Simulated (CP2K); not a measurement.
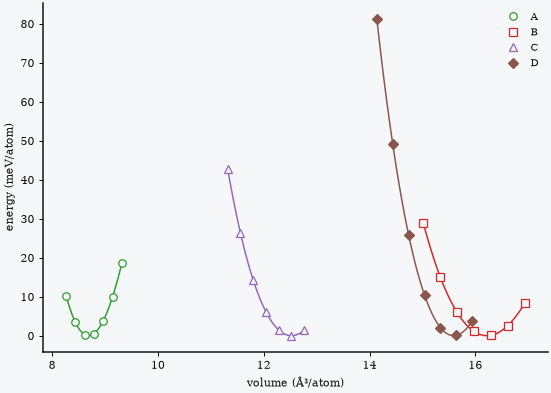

Plotted: energy against volume, with one curve for each compound, for CaC₂, CaO₂, Ge₂Mo and HfH₂ (all in space group I4/mmm (No. 139)). The labels are replaced by letters.

Computed with CP2K 2026.2: DFT in Gaussian orbitals with a plane-wave density, no spin polarisation; energies at scaled volumes of the given cell, shape and fractions fixed, counted from the fit's minimum, third-order Birch-Murnaghan fit. Level: PBE.

occupations Fermi–Dirac; smearing width 0.05 eV; potentials GTH PBE with UZH TZVP basis.

Question: Which letter stands for which compound?

Answer: A: HfH2; B: CaC2; C: CaO2; D: Ge2Mo.

Keep in mind: shape and atomic fractions are frozen while scaling, which makes layered, chain and framework solids too stiff.

Run times: 4 timed runs behind this (PBE equation of state; inputs of 3 atoms) took 4.8 to 13 min of wall time each, on one thread of Arm Neoverse V1 or Arm Neoverse V2. The hosts were shared, so the times are rough.
